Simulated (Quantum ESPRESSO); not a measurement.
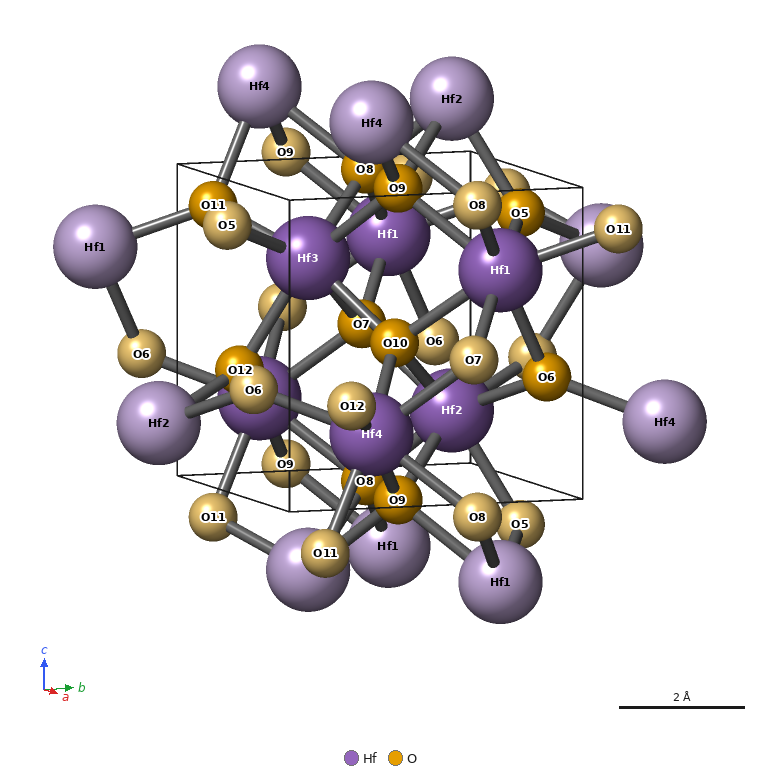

Figure 1. The input geometry (ball-and-stick view of the cell of the calculation, seen slightly off an axis; neighbours outside the cell are drawn fainter; atoms are numbered from 1 in the order of the input). Near neighbours in the crystal (not all of them lie inside the picture): Hf has 7 O at 2.02 to 2.23 Å; O has 3 Hf at 2.02 to 2.13 Å; O has 4 Hf at 2.11 to 2.23 Å.

**Run report: HfO2, band-structure run (part 1 of 3)**

HfO2 (Pca2₁, 12 atoms in the cell), computed with Kohn-Sham DFT of a periodic cell, BP86, PseudoDojo 0.4.1 SR PBE standard, no spin polarisation (Quantum ESPRESSO 7.5).

The structure derives from a Materials Project entry.

### Log
```
This program is part of the open-source Quantum ESPRESSO suite
     for quantum simulation of materials; please cite
         "P. Giannozzi et al., J. Phys.:Condens. Matter 21 395502 (2009);
         "P. Giannozzi et al., J. Phys.:Condens. Matter 29 465901 (2017);
         "P. Giannozzi et al., J. Chem. Phys. 152 154105 (2020);
          URL
     in publications or presentations arising from this work. More details at

     IMPORTANT: XC functional enforced from input :
     Exchange-correlation= BP
                           (   1   1   1   1   0   0   0)
     Any further DFT definition will be discarded
     Please, verify this is what you really want

     Message from routine setup:
     using ibrav=0 with symmetry is DISCOURAGED, use correct ibrav instead

     G-vector sticks info
     --------------------
     sticks:   dense  smooth     PW     G-vecs:    dense   smooth      PW
     Sum        2487    2487    695                92301    92301   13499

     Using Slab Decomposition

     bravais-lattice index     =            0
     lattice parameter (alat)  =       9.8634  a.u.
     unit-cell volume          =     887.1678 (a.u.)^3
     number of atoms/cell      =           12
     number of atomic types    =            2
     number of electrons       =        96.00
     number of Kohn-Sham states=           62
     kinetic-energy cutoff     =      84.0000  Ry
     charge density cutoff     =     336.0000  Ry
     scf convergence threshold =      2.4E-09
     mixing beta               =       0.5000
     number of iterations used =            8  plain     mixing
     Exchange-correlation= BP
                           (   1   1   1   1   0   0   0)

     celldm(1)=   9.863356  celldm(2)=   0.000000  celldm(3)=   0.000000
     celldm(4)=   0.000000  celldm(5)=   0.000000  celldm(6)=   0.000000

     crystal axes: (cart. coord. in units of alat)
               a(1) = (   1.000000   0.000000   0.000000 )
               a(2) = (   0.000000   0.958866   0.000000 )
               a(3) = (   0.000000   0.000000   0.964215 )

     reciprocal axes: (cart. coord. in units 2 pi/alat)
               b(1) = (  1.000000  0.000000  0.000000 )
               b(2) = (  0.000000  1.042899  0.000000 )
               b(3) = (  0.000000  0.000000  1.037113 )

     PseudoPot. # 1 for Hf read from file:
     Hf.upf
     Pseudo is Norm-conserving + core correction, Zval = 12.0
     Generated using ONCVPSP code by D. R. Hamann
     Using radial grid of 1656 points,  8 beta functions with:
                l(1) =   0
                l(2) =   0
                l(3) =   1
                l(4) =   1
                l(5) =   2
                l(6) =   2
                l(7) =   3
                l(8) =   3

     PseudoPot. # 2 for O  read from file:
     O.upf
     Pseudo is Norm-conserving + core correction, Zval =  6.0
     Generated using ONCVPSP code by D. R. Hamann
     Using radial grid of  936 points,  5 beta functions with:
                l(1) =   0
                l(2) =   0
                l(3) =   1
                l(4) =   1
                l(5) =   2

     atomic species   valence    mass     pseudopotential
     Hf               12.00   178.49000     Hf( 1.00)
     O                 6.00    15.99900     O ( 1.00)

      4 Sym. Ops. (no inversion) found ( 3 have fractional translation)

   Cartesian axes

     site n.     atom                  positions (alat units)
         1        Hf     tau(   1) = (   0.9669940   0.7023890   0.7149079  )
         2        Hf     tau(   2) = (   0.5330060   0.7023890   0.2328004  )
         3        Hf     tau(   3) = (   0.4669940   0.2564766   0.7149079  )
         4        Hf     tau(   4) = (   0.0330060   0.2564766   0.2328004  )
         5        O      tau(   5) = (   0.6321275   0.8904461   0.8478027  )
         6        O      tau(   6) = (   0.8678726   0.8904461   0.3656952  )
         7        O      tau(   7) = (   0.2339485   0.5176753   0.4746757  )
         8        O      tau(   8) = (   0.2660515   0.5176753   0.9567832  )
         9        O      tau(   9) = (   0.7660515   0.4411903   0.9567832  )
        10        O      tau(  10) = (   0.7339485   0.4411903   0.4746757  )
        11        O      tau(  11) = (   0.1321274   0.0684195   0.8478027  )
        12        O      tau(  12) = (   0.3678725   0.0684195   0.3656952  )

     number of k points=    36  Fermi-Dirac smearing, width (Ry)=  0.0037
                       cart. coord. in units 2pi/alat
        k(    1) = (   0.0000000   0.0000000   0.0000000), wk =   0.0133333
        k(    2) = (   0.0000000   0.0000000   0.2074226), wk =   0.0266667
        k(    3) = (   0.0000000   0.0000000   0.4148452), wk =   0.0266667
        k(    4) = (   0.0000000   0.1738165   0.0000000), wk =   0.0266667
        k(    5) = (   0.0000000   0.1738165   0.2074226), wk =   0.0533333
        k(    6) = (   0.0000000   0.1738165   0.4148452), wk =   0.0533333
        k(    7) = (   0.0000000   0.3476330   0.0000000), wk =   0.0266667
        k(    8) = (   0.0000000   0.3476330   0.2074226), wk =   0.0533333
        k(    9) = (   0.0000000   0.3476330   0.4148452), wk =   0.0533333
        k(   10) = (   0.0000000  -0.5214495   0.0000000), wk =   0.0133333
        k(   11) = (   0.0000000  -0.5214495   0.2074226), wk =   0.0266667
        k(   12) = (   0.0000000  -0.5214495   0.4148452), wk =   0.0266667
        k(   13) = (   0.2000000   0.0000000   0.0000000), wk =   0.0266667
        k(   14) = (   0.2000000   0.0000000   0.2074226), wk =   0.0533333
        k(   15) = (   0.2000000   0.0000000   0.4148452), wk =   0.0533333
        k(   16) = (   0.2000000   0.1738165   0.0000000), wk =   0.0533333
        k(   17) = (   0.2000000   0.1738165   0.2074226), wk =   0.1066667
        k(   18) = (   0.2000000   0.1738165   0.4148452), wk =   0.1066667
        k(   19) = (   0.2000000   0.3476330   0.0000000), wk =   0.0533333
        k(   20) = (   0.2000000   0.3476330   0.2074226), wk =   0.1066667
        k(   21) = (   0.2000000   0.3476330   0.4148452), wk =   0.1066667
        k(   22) = (   0.2000000  -0.5214495   0.0000000), wk =   0.0266667
        k(   23) = (   0.2000000  -0.5214495   0.2074226), wk =   0.0533333
        k(   24) = (   0.2000000  -0.5214495   0.4148452), wk =   0.0533333
        k(   25) = (   0.4000000   0.0000000   0.0000000), wk =   0.0266667
        k(   26) = (   0.4000000   0.0000000   0.2074226), wk =   0.0533333
        k(   27) = (   0.4000000   0.0000000   0.4148452), wk =   0.0533333
        k(   28) = (   0.4000000   0.1738165   0.0000000), wk =   0.0533333
        k(   29) = (   0.4000000   0.1738165   0.2074226), wk =   0.1066667
        k(   30) = (   0.4000000   0.1738165   0.4148452), wk =   0.1066667
        k(   31) = (   0.4000000   0.3476330   0.0000000), wk =   0.0533333
        k(   32) = (   0.4000000   0.3476330   0.2074226), wk =   0.1066667
        k(   33) = (   0.4000000   0.3476330   0.4148452), wk =   0.1066667
        k(   34) = (   0.4000000  -0.5214495   0.0000000), wk =   0.0266667
        k(   35) = (   0.4000000  -0.5214495   0.2074226), wk =   0.0533333
        k(   36) = (   0.4000000  -0.5214495   0.4148452), wk =   0.0533333

     Dense  grid:    92301 G-vectors     FFT dimensions: (  60,  60,  60)

     Initial potential from superposition of free atoms

     starting charge      95.9926, renormalised to      96.0000
     Starting wfcs are   72 randomized atomic wfcs

     Self-consistent Calculation

     iteration #  1     ecut=    84.00 Ry     beta= 0.50
     Davidson diagonalization with overlap
     ethr =  1.00E-02,  avg # of iterations =  2.0

     total energy              =    -717.40183671 Ry
     estimated scf accuracy    <       4.18139607 Ry

     iteration #  2     ecut=    84.00 Ry     beta= 0.50
     Davidson diagonalization with overlap
     ethr =  4.36E-03,  avg # of iterations =  2.6

     total energy              =    -718.70546309 Ry
     estimated scf accuracy    <       0.97328940 Ry

     iteration #  3     ecut=    84.00 Ry     beta= 0.50
     Davidson diagonalization with overlap
     ethr =  1.01E-03,  avg # of iterations =  2.0

     total energy              =    -718.86456654 Ry
     estimated scf accuracy    <       0.03629476 Ry

     iteration #  4     ecut=    84.00 Ry     beta= 0.50
     Davidson diagonalization with overlap
     ethr =  3.78E-05,  avg # of iterations =  7.1

     total energy              =    -718.87252285 Ry
     estimated scf accuracy    <       0.02422746 Ry

     iteration #  5     ecut=    84.00 Ry     beta= 0.50
     Davidson diagonalization with overlap
     ethr =  2.52E-05,  avg # of iterations =  2.3

     total energy              =    -718.87495890 Ry
     estimated scf accuracy    <       0.00146302 Ry

     iteration #  6     ecut=    84.00 Ry     beta= 0.50
     Davidson diagonalization with overlap
     c_bands:  1 eigenvalues not converged
     ethr =  1.52E-06,  avg # of iterations =  9.4

     total energy              =    -718.87537477 Ry
     estimated scf accuracy    <       0.00005019 Ry

     iteration #  7     ecut=    84.00 Ry     beta= 0.50
     Davidson diagonalization with overlap
     ethr =  5.23E-08,  avg # of iterations =  2.5

     total energy              =    -718.87538593 Ry
     estimated scf accuracy    <       0.00001997 Ry

     iteration #  8     ecut=    84.00 Ry     beta= 0.50
     Davidson diagonalization with overlap
     ethr =  2.08E-08,  avg # of iterations =  2.0

     total energy              =    -718.87538739 Ry
     estimated scf accuracy    <       0.00000325 Ry

     iteration #  9     ecut=    84.00 Ry     beta= 0.50
     Davidson diagonalization with overlap
     ethr =  3.39E-09,  avg # of iterations =  2.0

     total energy              =    -718.87538813 Ry
     estimated scf accuracy    <       0.00000005 Ry

     iteration # 10     ecut=    84.00 Ry     beta= 0.50
     Davidson diagonalization with overlap
     ethr =  5.72E-11,  avg # of iterations =  4.2

     total energy              =    -718.87538816 Ry
     estimated scf accuracy    <          4.6E-09 Ry

     iteration # 11     ecut=    84.00 Ry     beta= 0.50
     Davidson diagonalization with overlap
     ethr =  4.82E-12,  avg # of iterations =  2.5

     End of self-consistent calculation

          k = 0.0000 0.0000 0.0000 ( 11505 PWs)   bands (ev):

   -48.8708 -48.8499 -48.8497 -48.8478 -17.9392 -17.9168 -17.9107 -17.6361
   -17.5933 -17.5800 -17.5625 -17.5513 -17.5425 -17.4374 -17.4224 -17.4219
    -6.6803  -5.2621  -5.0410  -5.0228  -4.4866  -4.3843  -4.2820  -4.2450
     5.9055   6.0062   6.1313   6.7971   6.9493   7.0150   8.3348   8.4113
     8.4146   8.4425   8.9361   9.1927   9.3853   9.4934   9.6207   9.8488
    10.0172  10.2450  10.3707  10.5345  10.8062  11.3102  11.4262  11.5142
    16.5087  16.7592  16.8711  17.3005  17.4073  17.5446  17.5599  17.7396
    17.9477  18.3875  18.9651  18.9945  19.2187  19.2204

          k = 0.0000 0.0000 0.2074 ( 11522 PWs)   bands (ev):

   -48.8686 -48.8500 -48.8499 -48.8497 -17.9002 -17.8917 -17.8865 -17.6767
   -17.5931 -17.5857 -17.5830 -17.5529 -17.5181 -17.4603 -17.4484 -17.4336
    -6.5052  -5.2310  -5.0950  -5.0376  -4.5826  -4.3771  -4.2974  -4.2928
     6.0431   6.1021   6.3450   6.8537   7.0867   7.3433   8.0046   8.0785
     8.3419   8.5156   8.6846   9.2418   9.2904   9.4076   9.5318  10.0321
    10.0485  10.2447  10.4277  10.4529  10.5898  11.2513  11.3588  11.4148
    16.3838  16.7550  16.7891  17.2433  17.3929  17.5721  17.6297  17.7631
    18.3323  18.6291  19.0348  19.0826  19.1839  19.3356

          k = 0.0000 0.0000 0.4148 ( 11524 PWs)   bands (ev):

   -48.8629 -48.8557 -48.8498 -48.8498 -17.8380 -17.8117 -17.8051 -17.7595
   -17.6630 -17.6212 -17.5703 -17.5689 -17.4981 -17.4854 -17.4746 -17.4602
    -6.0419  -5.4688  -5.1576  -5.0838  -4.5793  -4.4325  -4.3550  -4.3219
     6.1676   6.4767   6.8840   7.1565   7.4255   7.5439   7.6231   7.7001
     7.9402   8.5751   8.5851   8.8093   9.2117   9.4106   9.5783   9.5886
     9.5966  10.0258  10.5079  10.5618  11.0270  11.2155  11.2546  11.2735
    16.1942  16.3722  16.8055  16.9750  17.6422  17.6752  17.6964  17.7991
    18.9791  19.0559  19.0681  19.1054  19.4951  19.5251

          k = 0.0000 0.1738 0.0000 ( 11525 PWs)   bands (ev):

   -48.8697 -48.8511 -48.8496 -48.8479 -17.9210 -17.8927 -17.8882 -17.6394
   -17.5966 -17.5935 -17.5620 -17.5571 -17.5419 -17.4723 -17.4320 -17.4307
    -6.5609  -5.2318  -5.0171  -4.9962  -4.5044  -4.4969  -4.3048  -4.3037
     6.0289   6.1104   6.1407   6.7868   6.8543   7.4587   8.0952   8.2321
     8.2756   8.3762   8.8613   9.0841   9.2387   9.6377   9.7093   9.9730
    10.0293  10.2491  10.5193  10.6985  10.8234  10.9638  11.3418  11.4825
    16.5568  16.6134  16.8948  17.0242  17.3573  17.5501  17.7233  18.0444
    18.1256  18.2422  18.9615  19.1583  19.1737  19.3376

          k = 0.0000 0.1738 0.2074 ( 11541 PWs)   bands (ev):

   -48.8676 -48.8509 -48.8500 -48.8497 -17.8909 -17.8781 -17.8620 -17.6855
   -17.6076 -17.5902 -17.5636 -17.5626 -17.5163 -17.5083 -17.4435 -17.4311
    -6.3992  -5.2032  -5.0958  -4.9995  -4.5905  -4.5089  -4.3253  -4.3093
     6.0208   6.3197   6.4271   6.8895   6.9645   7.5997   7.8815   8.1067
     8.1458   8.4231   8.7336   9.0960   9.1777   9.4772   9.7161   9.8926
    10.1369  10.3527  10.3545  10.4852  10.7933  10.8991  11.3063  11.3957
    16.3682  16.6209  16.8202  17.0506  17.4056  17.4323  17.6977  18.0210
    18.3822  18.6011  18.9421  19.2281  19.2331  19.4280

          k = 0.0000 0.1738 0.4148 ( 11547 PWs)   bands (ev):

   -48.8622 -48.8554 -48.8505 -48.8501 -17.8433 -17.8228 -17.7877 -17.7499
   -17.6723 -17.6587 -17.5543 -17.5488 -17.5046 -17.4908 -17.4712 -17.4553
    -5.9712  -5.4431  -5.1345  -5.0593  -4.6197  -4.5479  -4.3490  -4.3319
     6.2082   6.5977   6.9211   7.1543   7.3049   7.5072   7.6539   7.8009
     8.0117   8.6457   8.7270   8.7805   9.1027   9.2890   9.3021   9.6216
     9.9138  10.2102  10.4325  10.4403  10.9640  10.9653  11.2565  11.2792
    16.1380  16.3175  16.7719  16.8846  17.5814  17.6427  17.7406  17.8965
    18.5809  18.7054  19.2604  19.3257  19.5484  19.5934

          k = 0.0000 0.3476 0.0000 ( 11534 PWs)   bands (ev):

   -48.8669 -48.8539 -48.8494 -48.8481 -17.8743 -17.8437 -17.8123 -17.6753
   -17.6329 -17.6020 -17.5672 -17.5632 -17.5446 -17.5280 -17.4583 -17.4519
    -6.2546  -5.1650  -4.9646  -4.9371  -4.8558  -4.5197  -4.3816  -4.3585
     6.1022   6.1661   6.7250   6.8597   7.0231   7.3757   7.7059   7.8834
     8.4198   8.4364   8.5463   8.9142   9.3891   9.6380   9.6864   9.8335
    10.1044  10.3529  10.5344  10.6602  10.6633  11.0226  11.3283  11.3918
    16.2190  16.5669  16.6919  16.9952  17.3888  17.4902  18.0152  18.1556
    18.3948  18.7514  19.0069  19.0394  19.1533  19.7368

          k = 0.0000 0.3476 0.2074 ( 11539 PWs)   bands (ev):

   -48.8651 -48.8534 -48.8499 -48.8498 -17.8671 -17.8317 -17.8059 -17.7202
   -17.6401 -17.6074 -17.5925 -17.5509 -17.5184 -17.5144 -17.4679 -17.4425
    -6.1288  -5.1426  -5.0760  -4.9456  -4.8326  -4.5960  -4.3829  -4.3522
     6.1190   6.4598   6.8321   6.9920   7.0220   7.4474   7.6810   7.8663
     8.2482   8.4239   8.7239   8.9470   9.3133   9.5420   9.6960   9.7232
    10.1743  10.2155  10.4255  10.4613  10.7458  10.7544  11.3049  11.3225
    16.2924  16.3963  16.6751  16.8704  17.1836  17.6414  17.9417  18.2251
    18.2304  18.7741  19.0439  19.1165  19.3388  19.8442

          k = 0.0000 0.3476 0.4148 ( 11571 PWs)   bands (ev):
```

The BP86 band structure behind this (12 atoms in its input) needed 24 min of wall time on one thread of Arm Neoverse V2. The host was shared, so the time is rough.
